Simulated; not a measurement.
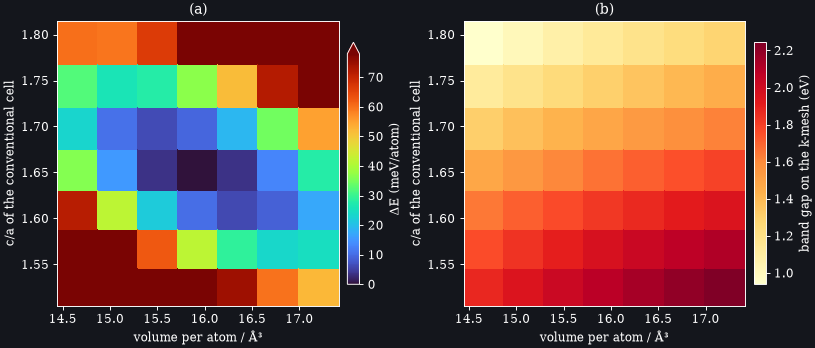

CaC2 (I4/mmm, No. 139; 3 atoms in the cell). The energy is mapped over volume and the cell's shape. Coordinates scanned: (1) volume per atom; (2) c/a of the conventional cell. Nothing is relaxed (fractional coordinates fixed). The grid has 7 × 7 points. Points are written as (first, second). Energies are in meV/atom, from the lowest grid point. All numbers below come from DFT r2SCAN, scalar-relativistic, plane waves, PAW. Settings: cutoff 520 eV, k-mesh 12×12×12, gaussian smearing 0.05 eV, no spin polarisation.

Panel (a) is the energy; panel (b) is the computed band gap on the k-mesh, in eV.

The picture shows one coloured cell a grid point, one colour for all values above the top of the scale.

**How does the band gap on the k-mesh vary over the map, and what is it at the lowest grid point?**

It runs from 0.94 eV at (14.66 Å³, 1.791) to 2.24 eV at (17.20 Å³, 1.526). At the lowest grid point, (15.93 Å³, 1.653), it is 1.66 eV.

| c/a of the conventional cell ↓, volume per atom → | 14.66 | 15.08 | 15.51 | 15.93 | 16.36 | 16.78 | 17.20 |
| --- | --- | --- | --- | --- | --- | --- | --- |
| 1.791 | 0.94 | 1.01 | 1.07 | 1.13 | 1.19 | 1.24 | 1.28 |
| 1.744 | 1.12 | 1.19 | 1.25 | 1.30 | 1.36 | 1.41 | 1.45 |
| 1.698 | 1.31 | 1.37 | 1.43 | 1.48 | 1.53 | 1.58 | 1.62 |
| 1.653 | 1.48 | 1.54 | 1.60 | 1.66 | 1.71 | 1.75 | 1.79 |
| 1.610 | 1.64 | 1.71 | 1.77 | 1.82 | 1.87 | 1.92 | 1.96 |
| 1.567 | 1.76 | 1.84 | 1.91 | 1.97 | 2.03 | 2.08 | 2.12 |
| 1.526 | 1.88 | 1.95 | 2.02 | 2.08 | 2.14 | 2.19 | 2.24 |

The run behind this (3 atoms in its input) took 14 min of wall time on one thread of Arm Neoverse V1. Launch command: `dft run input.yaml --threads 1 --pin off --max-ram 2048MiB --backend cpu --events-out ev --progress --plain --runs-dir out`. The host was shared, so the time is rough. The program was a development build.
